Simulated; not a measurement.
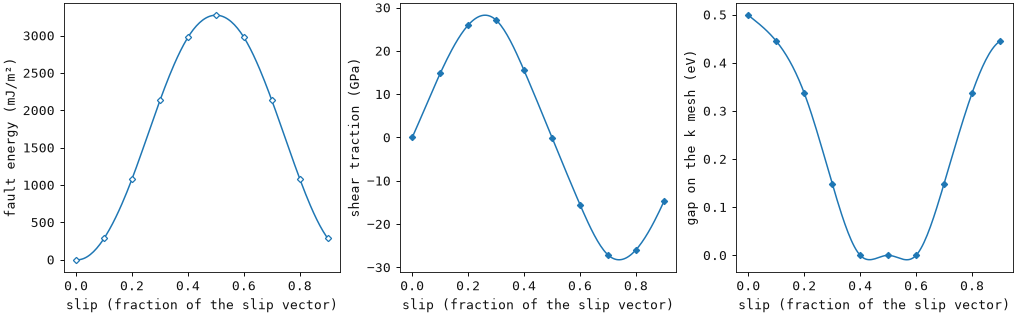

Method: rigid slide of a crystal across a plane by tilting cell vector c, one fault a cell, unrelaxed, by plane-wave density functional theory with PAW datasets, free energies less that of the undisturbed cell; scalar-relativistic. Level: r2SCAN, no spin polarisation.

```
          setting                                       value
      wave cutoff                                      500 eV
           k mesh                                       7×9×3
      occupations                                    Gaussian
   smearing width                                     0.03 eV
          k shift                      (0, 0, 0) (mesh steps)
            start                                     relaxed
height of the cut               0 (fraction of cell vector c)
      slip vector  (0, 1) (multiples of cell vectors a and b)
```

Structure:
```yaml
crystal:
  lattice:
    - [0.00000, -4.93646, 0.00000]
    - [0.00000, 0.00000, -3.80668]
    - [11.42790, 0.00000, 0.00000]
  atoms:
    - { symbol: Sn, position: [0.76763, 0.62500, 0.91665] }
    - { symbol: Sn, position: [0.76763, 0.62500, 0.24998] }
    - { symbol: Sn, position: [0.76763, 0.62500, 0.58332] }
    - { symbol: Sn, position: [0.23237, 0.12500, 0.08332] }
    - { symbol: Sn, position: [0.23237, 0.12500, 0.41665] }
    - { symbol: Sn, position: [0.23237, 0.12500, 0.74998] }
    - { symbol: O, position: [0.00013, 0.12500, 0.91665] }
    - { symbol: O, position: [0.00013, 0.12500, 0.24998] }
    - { symbol: O, position: [0.00013, 0.12500, 0.58332] }
    - { symbol: O, position: [0.99987, 0.62500, 0.08332] }
    - { symbol: O, position: [0.99987, 0.62500, 0.41665] }
    - { symbol: O, position: [0.99987, 0.62500, 0.74998] }
```

**Figure.** Fault energy, shear traction and gap on the k mesh against slip for SnO, space group P4/nmm (No. 129).

The points at slip 0.6, 0.7, 0.8 and 0.9 follow from computed ones by symmetry.

The highest fault energy among the points, a lower bound to the barrier to rigid slip along this vector, is 3270 mJ/m² at slip 0.5; no local minimum, hence no metastable fault, shows among the points. The shear traction goes from 0.00 GPa at slip 0.0 to −14.78 GPa at 0.9, not monotonically, with a high of 27.11 GPa at 0.3 and a low of −27.11 GPa at 0.7. The gap on the k mesh is zero at slip 0.4, 0.5 and 0.6 and open elsewhere, at most 0.499 eV at 0.0. The spacing at cut is 1.91 Å.

Keep in mind: gap closes along the scan on a mesh chosen for the insulator; narrow smearing for a metal; odd k mesh can miss points on the zone edge.

Cost: 6 of the runs behind this (r2SCAN single point; inputs of 12 atoms) needed 13 to 28 s of wall time each (median 25 s), on 2 threads of AMD EPYC 9R45 (Zen 5). Launch command: `dft run input.yaml --threads 2 --pin off --max-ram 5120MiB --backend cpu --events-out ev --progress --plain --runs-dir out`. The hosts were shared, and the program was a development build.
